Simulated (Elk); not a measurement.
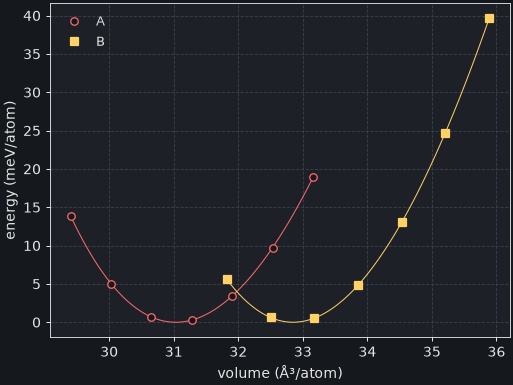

The figure compares two calculations of the energy against volume, each curve from its own zero. The first is for SnTe, space group Fm-3m (No. 225).

The cell holds 2 atoms.

Calculation (Elk 11.2.3 (patched build)): all-electron LAPW DFT, no spin polarisation; energies at scaled volumes of the given cell, shape and fractions fixed, counted from the fit's minimum, third-order Birch-Murnaghan fit. Level: PBEsol.

| setting | value |
| --- | --- |
| k mesh | 7×7×7 |
| occupations | Fermi–Dirac |
| smearing width | 0.05 eV |
| potentials | APW+lo converged |
| program settings | rgkmax 10 |

In the second, Sn is replaced by Bi on all its sites, which gives BiTe in the same structure.

### Which of A and B is the second calculation, and what did the change do?

B. The equilibrium volume rises from 31.03 to 32.85 Å³/atom (+5.9 %) and the bulk modulus rises from 47.0 to 52.9 GPa (+13 %).

For BiTe, limits of the calculation: spin-orbit coupling left out, heavy elements.

V0 and the bulk modulus come from third-order Birch–Murnaghan fits.

Wall time of the runs with 2 atoms in the input: PBEsol single point, 4.4 min on 2 threads of Arm Neoverse V2; PBEsol equation of state, 4.5 min on 2 threads of Arm Neoverse V1. Launch command: `OMP_NUM_THREADS=2 elk`. This isn't a like-for-like benchmark. The hosts were shared, so the times are rough.
